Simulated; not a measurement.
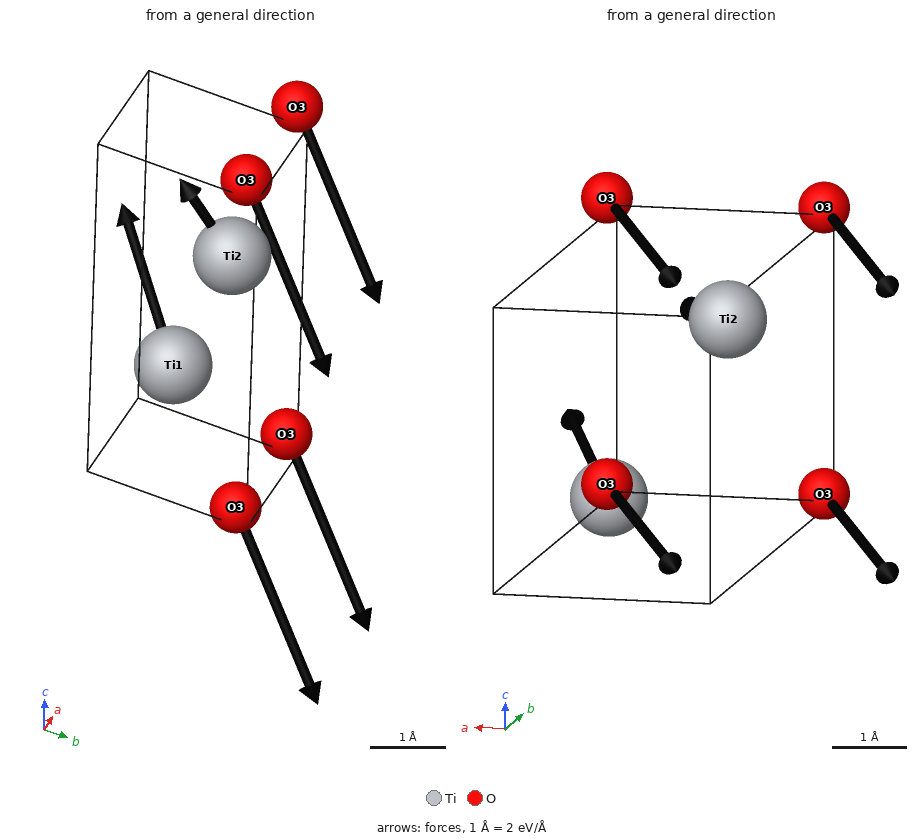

A spheres-only rendering, viewed from two general directions. The parallelepiped is the simulation cell. The arrows are the computed forces on the atoms.

System: Ti2O. The numbers come from DFT PBEsol, scalar-relativistic, plane waves, PAW, using E_cut = 420 eV, the zone sampled with 12×12×8 points, Gaussian smearing of 0.15 eV, no spin polarisation.

Do the forces show a relaxed structure?

Answer. No. The atoms still feel forces of up to about 5.1 eV/Å, far above a usual threshold of 0.01 to 0.03 eV/Å.

Which atom is furthest from force balance?

Answer. O3, about 5.1 eV/Å.

What is the average force on each element?

Answer. Mean magnitudes: about Ti 2.6 eV/Å, O 5.1 eV/Å.

The initial geometry was a structure as deposited in the Crystallography Open Database. The cell was then strained or its atoms displaced on purpose. It was the input of a calculation with the program.

Timing: the PBEsol single point behind this (3 atoms in its input) took 6.5 s of wall time on 2 threads of AMD EPYC 9R45 (Zen 5), with a peak memory of 0.72 GiB. The host was shared with other jobs. The program was a development build.
